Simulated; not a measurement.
Cell and atoms:

```
CELL_PARAMETERS angstrom
4.79003 0.00000 0.00000
-2.39502 4.14829 0.00000
0.00000 0.00000 7.73112
ATOMIC_POSITIONS crystal
Ca 0.00000 0.00000 0.00000
Mg 0.33333 0.66667 0.62801
Mg 0.66667 0.33333 0.37199
Bi 0.33333 0.66667 0.23952
Bi 0.66667 0.33333 0.76048
```

**Work out the structure from the coordinates.**

The solid is CaMg2Bi2. It is primitive hexagonal, space group P-3m1 (No. 164). Type of structure: CaAl₂Si₂ type. With Z = 1, the cell contains 1 Ca, 2 Mg, 2 Bi. The neighbours of Ca are six Bi in an octahedral arrangement at 3.33 Å. Mg is coordinated by four Bi in a tetrahedral arrangement at 2.95 to 3.00 Å. Bi is surrounded by four Mg and three Ca (2.95 to 3.00 Å to Mg, 3.33 Å to Ca). With all bonds counted the structure is a three-dimensional framework. Leaving out the bonds to Ca, what remains is MgBi layers parallel to (001).

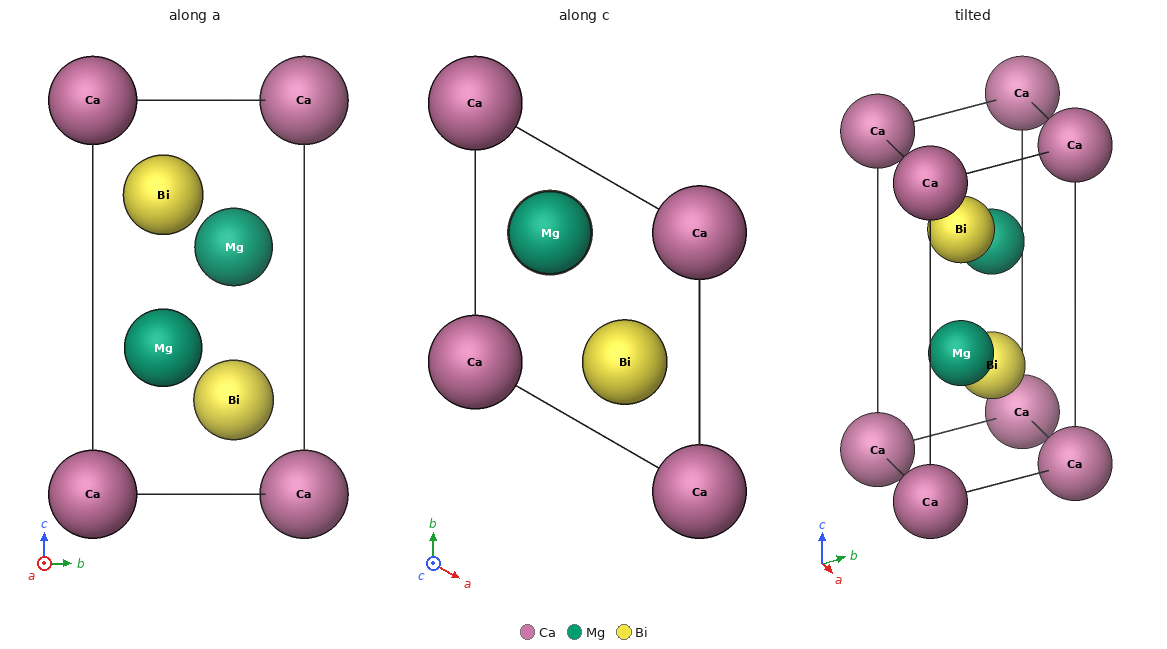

Shown here is a spheres-only view of the crystal, taken along the a axis, along the c axis and slightly off an axis. The frame is the conventional unit cell; atoms at its boundary are shown with their periodic copies.

The cell started as a structure as deposited in the Crystallography Open Database. The structure drawn was relaxed with the program, DFT PBE, scalar-relativistic, plane waves, PAW.

Run time: the PBE cell relaxation behind this (5 atoms in its input) took 1.7 min on one thread of Arm Neoverse V2. The command was `dft run input.yaml --threads 1 --pin off --max-ram 2560MiB --backend cpu --events-out ev --progress --plain --runs-dir out`. The host was shared with other jobs. The program was a development build.
